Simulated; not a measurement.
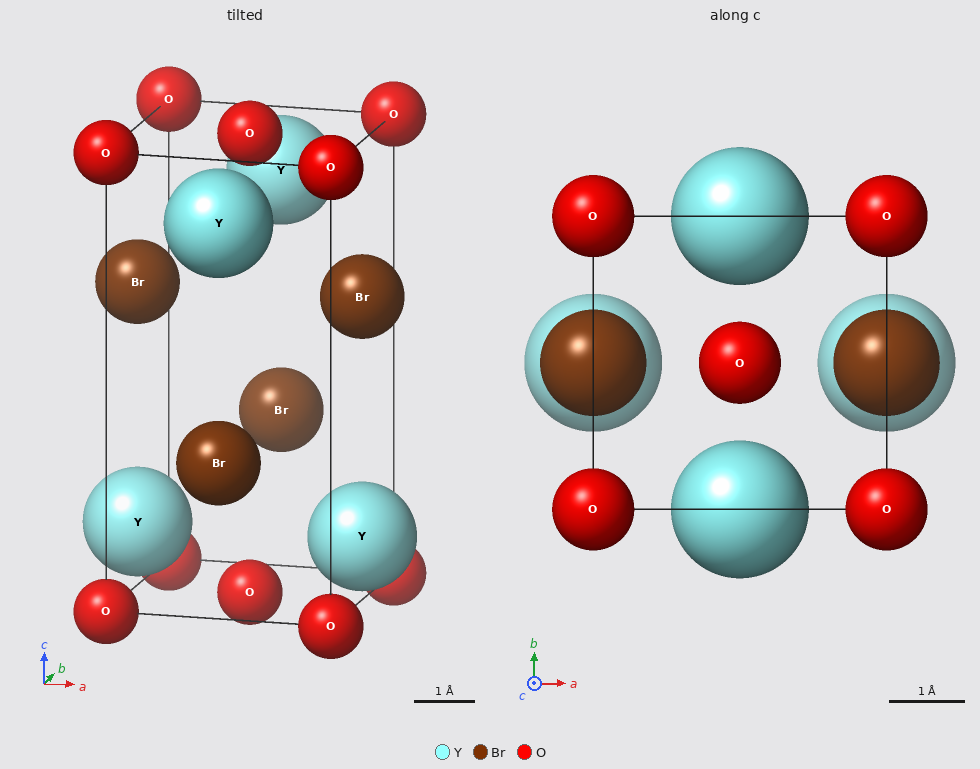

The crystal in a spheres-only representation, seen slightly off an axis and along the c axis. Lines trace the edges of the conventional unit cell.

YBrO, PbFCl type, space group P4/nmm (No. 129), a = 3.915 Å, b = 3.915 Å, c = 7.927 Å, α = 90.00°, β = 90.00°, γ = 90.00°. The structure comes from a structure listed in the Materials Project. The cell was then strained or its atoms displaced on purpose. It was run through an electronic-structure code as a DFT input.

This one geometry was computed with an electronic-structure code (DFT, plane waves, PAW) at three levels of theory: HSE06, PBE and r2SCAN.

Question: Which level gives the highest pressure at this volume, and what does that say about its equilibrium volume?

Answer: Highest: PBE (0.3 GPa), which points to the largest equilibrium volume. Lowest, with the smallest volume: HSE06 (-1.5 GPa) and r2SCAN (-1.0 GPa). Levels within 0.5 GPa of each other can't be told apart.

Question: How does the band gap change with the level of theory?

Answer: PBE: a gap of 4.19 eV, direct; r2SCAN: a gap of 4.75 eV, direct; HSE06: a gap of 5.41 eV, direct.

Question: Collect the results in a table.

Answer:
| level | cutoff (eV) | k-mesh of the run's cell | gap (eV) | pressure (GPa) |
| --- | --- | --- | --- | --- |
| HSE06 | 420 | 4×4×2 | 5.41 | -1.5 |
| PBE | 420 | 6×6×4 | 4.19 | 0.3 |
| r2SCAN | 500 | 6×6×4 | 4.75 | -1.0 |

Gaps are taken on the k-mesh, the band path or extra points of each run.

Wall times with 6 atoms in the input: PBE single point, 2.7 s; r2SCAN single point, 5.9 s; HSE06 single point, 40 s. They ran on 4 threads of Arm Neoverse V1. Launch command: `dft run input.yaml --threads 4 --pin off --max-ram 4608MiB --backend cpu --events-out ev --progress --plain --runs-dir out`. This isn't a like-for-like benchmark. The hosts were shared, so the times are rough. The program was a development build.
